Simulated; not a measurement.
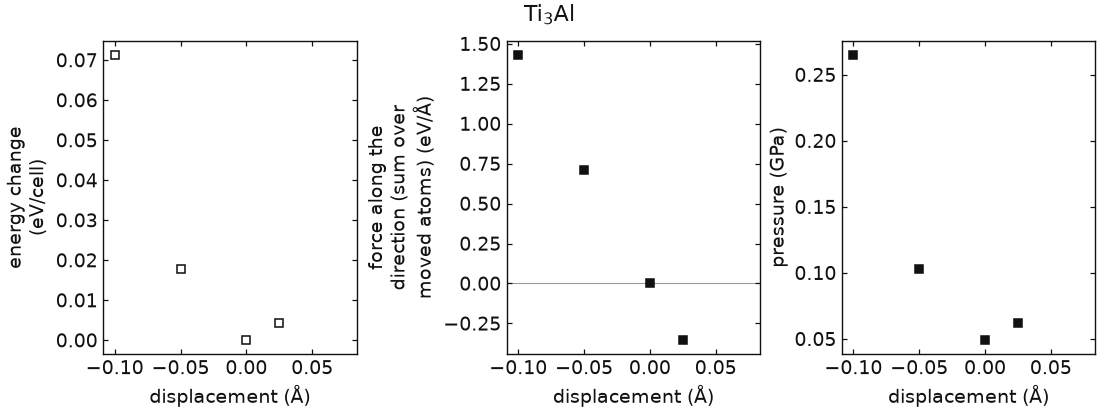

The picture above shows the energy change, force along the direction (sum over moved atoms) and pressure against displacement for Ti₃Al, space group P6_3/mmc (No. 194).

Structure:
```
CELL_PARAMETERS angstrom
5.75534 0.00000 0.00000
-2.87767 4.98427 0.00000
0.00000 0.00000 4.65414
ATOMIC_POSITIONS crystal
Ti 0.83021 0.16979 0.25000
Ti 0.66042 0.83021 0.75000
Ti 0.83021 0.66042 0.25000
Ti 0.16979 0.83021 0.75000
Ti 0.33958 0.16979 0.25000
Ti 0.16979 0.33958 0.75000
Al 0.33333 0.66667 0.25000
Al 0.66667 0.33333 0.75000
```

Method: all atoms of one element of a crystal moved along a line, all else fixed, by plane-wave density functional theory with PAW datasets, free energies less that of the undisturbed cell, pressure positive in compression; scalar-relativistic. Level: PBE, no spin polarisation.

wave cutoff 420 eV; k mesh 12×12×8; occupations Gaussian; smearing width 0.15 eV; k shift (0, 0, 0) (mesh steps); start relaxed; moved element Ti; direction (0.5774, 0.5774, 0.5774) (Cartesian unit vector).

The point at displacement 0.075 Å is left out of the plot. What does the calculation give there?

```tsv
displacement (Å)	energy change (eV/cell)	force along the direction (sum over moved atoms) (eV/Å)	pressure (GPa)
0.075	0.0400	-1.07	0.170
```

Cost: 5 of the runs behind this (PBE single point; inputs of 8 atoms) took 23 s to 1.8 min of wall time each (median 88 s), on 2 threads of Intel Xeon at 2.7 GHz or virtual AMD Turin (Zen 5). Launch command: `dft run input.yaml --threads 2 --pin off --max-ram 5120MiB --backend cpu --events-out ev --progress --plain --runs-dir out`. The hosts were shared, and the program was a development build.
